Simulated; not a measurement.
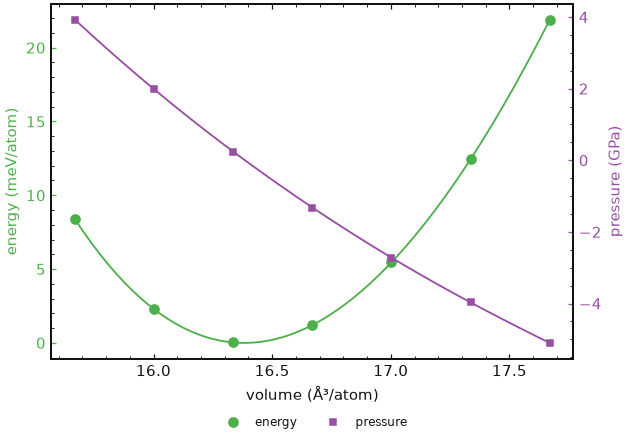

The picture above shows the energy and pressure against volume for Al, space group P6_3/mmc (No. 194).

Structure:
```yaml
crystal:
  lattice:
    - [2.81246, 0.00000, 0.00000]
    - [-1.40623, 2.43566, 0.00000]
    - [0.00000, 0.00000, 4.86685]
  atoms:
    - { symbol: Al, position: [0.33333, 0.66667, 0.25000] }
    - { symbol: Al, position: [0.66667, 0.33333, 0.75000] }
```

Method: all-electron LAPW DFT, no spin polarisation; energies at scaled volumes of the given cell, shape and fractions fixed, counted from the fit's minimum, third-order Birch-Murnaghan fit. Level: PBEsol.

| setting | value |
| --- | --- |
| k mesh | 11×11×6 |
| occupations | Fermi–Dirac |
| smearing width | 0.05 eV |
| potentials | all electron LAPW, scalar relativistic |
| program settings | basis error eV/atom 0.001 |

How stiff is the solid, and where is its volume at rest?

A third-order Birch–Murnaghan fit gives V0 = 16.38 Å³/atom, B0 = 79.7 GPa and B′ = 4.5.

Read off the course of the pressure.

It falls from 3.92 GPa at volume 15.67 Å³/atom to −5.10 GPa at 17.67 Å³/atom, and changes sign near 16.39 Å³/atom.

Limits of the calculation: the atomic fractions, and in a volume scan the shape, are frozen while scaling, which makes layered, chain and framework solids too stiff.

Run time: the PBEsol equation of state behind this (2 atoms in its input) took 28 s of wall time on one thread of Intel Xeon at 2.7 GHz. The host was shared, so the time is rough. The program was a development build.
